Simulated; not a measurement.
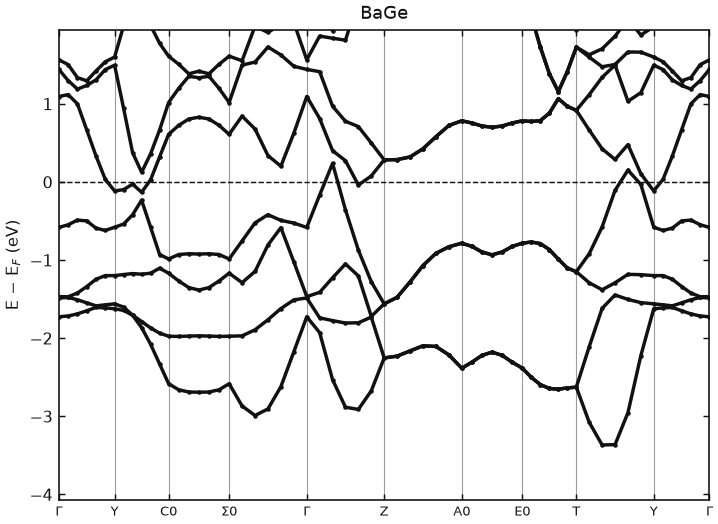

What does this figure show?

Band structure of BaGe, space group Cmcm, 4 atoms in the cell, a database entry, rescaled. Method: DFT with PBE, PAW plane waves, no spin polarisation, 7×7×8 k mesh. Energies are counted from the Fermi level. The path runs straight from each named point to the next. The path has few k points, so lines between them are rough.

A metal: bands cross the Fermi level along this path. The last band that the electron count would fill rises to 0.24 eV above the Fermi level between Γ and Z, leaving holes there, and the next band dips to 0.13 eV below it between Y and C0, holding electrons: an overlap of 0.37 eV, small enough to call it a semimetal. At Σ0 the nearest levels lie 0.98 eV below and 0.61 eV above the Fermi level.

Time and hardware: the run behind this (4 atoms in its input) needed 96 s of wall time on one thread (processor not recorded). The program was a development build.
